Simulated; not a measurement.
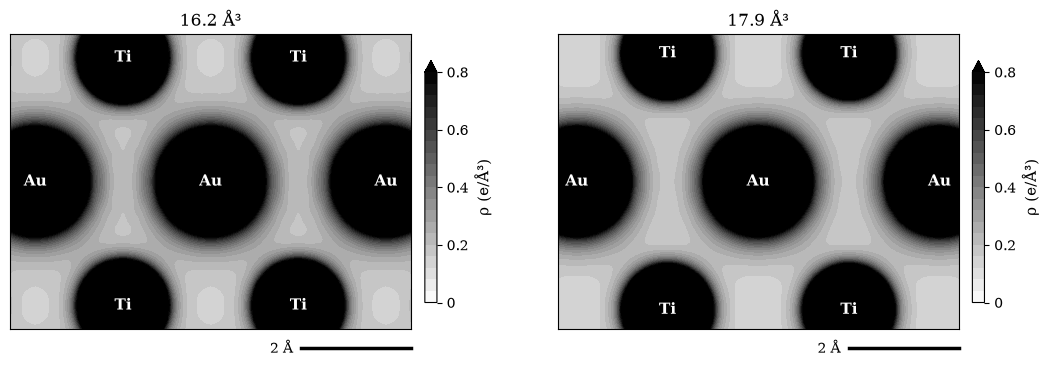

TiAu. The valence pseudo-density of cells scaled evenly to different volumes (given per atom above each panel), on the (11̄0) plane of each (indices in the axes of the cell below), at one length scale and on one colour scale.

Theory: Kohn-Sham DFT of a periodic cell, r2SCAN, built-in PAW.

The largest cell:

```
CELL_PARAMETERS angstrom
3.29682 0.00000 0.00000
0.00000 3.29682 0.00000
0.00000 0.00000 3.29682
ATOMIC_POSITIONS crystal
Au 0.00000 0.00000 0.00000
Ti 0.50000 0.50000 0.50000
```

| volume (Å³/atom) | Ti–Au contact in the plane (Å) | ρ at its midpoint (e/Å³) | pressure (GPa) | 
| --- | --- | --- | --- |
| 16.19 | 2.761 | 0.303 | 8.8 | 
| 16.54 | 2.780 | ? | ? | 
| 17.92 | 2.855 | 0.259 | −7.0 | 

### What values belong in the row with question marks?

Over the known rows ln ρ falls by 1.67 per Å of Ti–Au distance (the line through the two), which gives 0.294 e/Å³ at 2.780 Å; the calculation gives 0.293 e/Å³. For the pressure, a straight line in volume between the neighbouring rows gives 5.6 GPa; the calculation gives 4.9, lower because pressure rises ever faster on compression.

Cost: 3 timed runs behind this (r2SCAN single point; inputs of 2 atoms) took 0.99 to 1.3 s of wall time each, on 2 threads of AMD EPYC 9R45 (Zen 5). Launch command: `dft run input.yaml --threads 2 --pin off --max-ram 5632MiB --backend cpu --events-out ev --progress --plain --runs-dir out`. The hosts were shared, so the times are rough. The program was a development build.
